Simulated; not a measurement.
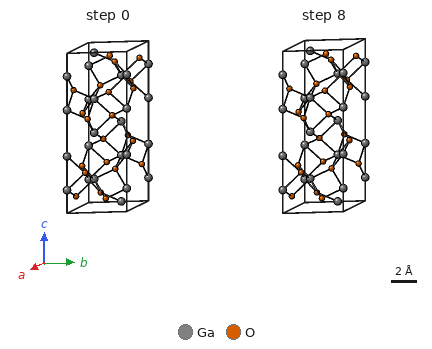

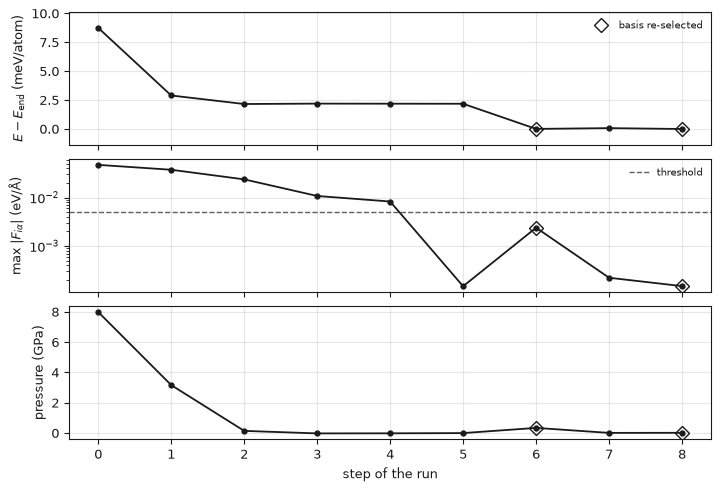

First and last geometry of a relaxation of crystalline Ga2O3 (set up in R-3c), with the history of the run. The picture is a ball-and-stick view of the conventional cell (3 times the calculation's cell), seen slightly off an axis. Lengths and directions refer to the drawn axes.

All numbers below come from DFT PBE, scalar-relativistic, plane waves, PAW.

The input:
```yaml
crystal:
  lattice:
    - [2.4986991939, 1.4426246522, 4.4835497685]
    - [-2.4986991939, 1.4426246522, 4.4835497685]
    - [0.0, -2.8852493044, 4.4835497685]
  atoms:
    - { symbol: Ga, position: [0.85558558, 0.85558558, 0.85558558] }
    - { symbol: Ga, position: [0.64441442, 0.64441442, 0.64441442] }
    - { symbol: Ga, position: [0.14441442, 0.14441442, 0.14441442] }
    - { symbol: Ga, position: [0.35558558, 0.35558558, 0.35558558] }
    - { symbol: O, position: [0.75, 0.44683282, 0.05316718] }
    - { symbol: O, position: [0.44683282, 0.05316718, 0.75] }
    - { symbol: O, position: [0.05316718, 0.75, 0.44683282] }
    - { symbol: O, position: [0.25, 0.55316718, 0.94683282] }
    - { symbol: O, position: [0.94683282, 0.25, 0.55316718] }
    - { symbol: O, position: [0.55316718, 0.94683282, 0.25] }
basis:
  ecutwfc: 420
kpoints:
  mp_grid: { grid: [6, 6, 6] }
hamiltonian:
  xc: pbe
scf:
  occupations: { method: gaussian, width: 0.02 }
output:
  forces: true
  stress: true
  eigenvalues: true
relax:
  adjacent_minimum: "off"
  f_tol: 0.005
  max_steps: 80
  cell: { stress_tol: 0.05 }
```

Run as
```bash
dft run input.yaml --threads 4 --pin off --max-ram 10240MiB --backend cpu --events-out ev --progress --plain --runs-dir out
```

Question: What do the curves and the structures tell?

Answer: It converged. After 6 accepted moves (8 points after the start) the energy has fallen by 8.8 meV per atom. The largest force component goes from 0.047 to 0.00015 eV/Å. Pressure: 7.99 GPa at the start and 0.02 GPa at the end. At 2 points the geometry stayed and the basis and grid were re-selected for the new cell (energy shift of 2.2 meV per atom at most each time). No atom moves by more than 0.005 Å relative to the cell. The drawn cell changes as follows: a = b 4.997 → 5.058 Å (+1.2 %), c 13.451 → 13.623 Å (+1.3 %); the volume changes by +3.7 %. Among the contacts that change: Ga1–O5 2.077 → 2.105 Å, Ga1–O10 1.930 → 1.952 Å. The space group stays R-3c (No. 167). Cost: 19 s on 4 threads of Intel(R) Xeon(R) Platinum 8488C (Sapphire Rapids) (shared host), peak memory 0.61 GiB.

```csv
step,"E − E(0), meV/atom","largest force component, eV/Å","pressure, GPa","volume, Å³/atom",note
0,0.00,0.0471,7.99,9.697,
1,-5.86,0.0373,3.17,9.900,
2,-6.59,0.0237,0.15,10.035,
3,-6.56,0.0108,-0.02,10.044,
4,-6.57,0.0083,-0.02,10.044,
5,-6.57,0.0001,0.00,10.043,
6,-8.75,0.0024,0.34,10.043,"same geometry, new basis"
7,-8.68,0.0002,0.01,10.059,
8,-8.76,0.0001,0.02,10.059,"same geometry, new basis"
```
